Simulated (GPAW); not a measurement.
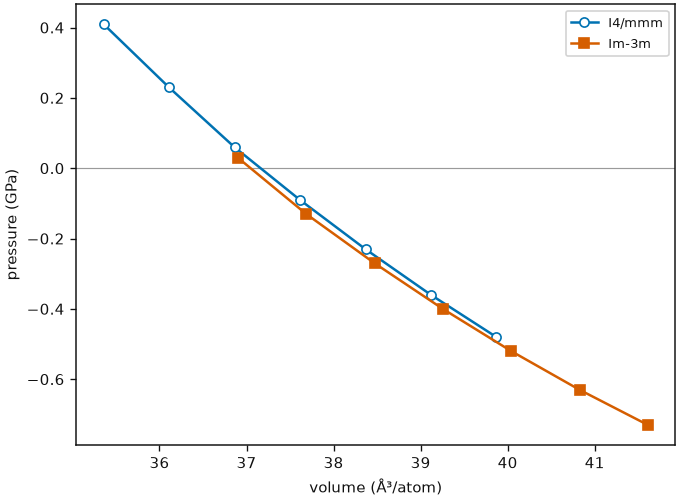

The plot gives the computed pressure against volume, with one curve for each structure, for Na.

Calculation (GPAW 26.7.0): PAW DFT in plane waves, on a grid or in atomic orbitals, no spin polarisation; energies at scaled volumes of the given cell, shape and fractions fixed, counted from the fit's minimum, third-order Birch-Murnaghan fit. Level: PBE.

| setting | value |
| --- | --- |
| occupations | Fermi–Dirac |
| smearing width | 0.05 eV |
| potentials | GPAW PAW data sets (gpaw data 1.2.1) |
| wave cutoff | 800 eV |

Settings that differ: I4/mmm: k mesh 10×10×10; Im-3m: k mesh 7×7×7.

Question: Order the curves by fitted equilibrium volume, smallest first.

Answer: Im-3m 37.043, I4/mmm 37.146 Å³/atom.

Question: For I4/mmm: read off the course of the pressure.

Answer: It falls from 0.41 GPa at volume 35.36 Å³/atom to −0.48 GPa at 39.87 Å³/atom, and changes sign near 37.16 Å³/atom.

Question: For Im-3m: what does the pressure do across the range?

Answer: It falls from 0.03 GPa at volume 36.90 Å³/atom to −0.73 GPa at 41.61 Å³/atom.

Caveats: the fit and the printed pressures may not fully agree, or the minimum may lie near the end of the range (Im-3m); the atomic fractions, and in a volume scan the shape, are frozen while scaling, which makes layered, chain and framework solids too stiff.

Timing: of two timed runs behind this (PBE equation of state), the shorter needed 39 s of wall time and the longer 2.7 min, on one thread of Arm Neoverse V1. The hosts were shared with other jobs.
